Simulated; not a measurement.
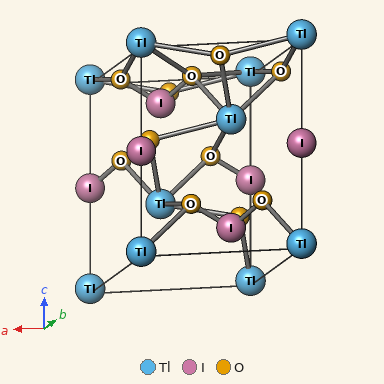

A ball-and-stick rendering, viewed from a general direction. Lines trace the edges of the conventional unit cell.

Cell constants: a = 6.401 Å, b = 6.401 Å, c = 8.406 Å, α = 90.00°, β = 90.00°, γ = 120.00°.

The composition is TlIO$_{3}$.

**What kind of lattice is this?**

Rhombohedral (trigonal R) lattice; the crystal system is trigonal.

**Determine the space group.**

R3m (No. 160), with Tl on 3a, I on 3a and O on 9b.

**What does the coordination shell of I look like?**

Each I has three O in a trigonal pyramidal arrangement at about 1.8 Å.

Starting structure: a structure listed in the Materials Project. The geometry comes from a coarse first relaxation with DFT PBE, scalar-relativistic, plane waves, PAW.

A run of the PBE cell relaxation behind this (5 atoms in its input) took 20 s of wall time on 2 threads of Intel Xeon 6975P-C (Granite Rapids), with a peak memory of 0.46 GiB. The host was shared, so the time is rough. The program was a development build.
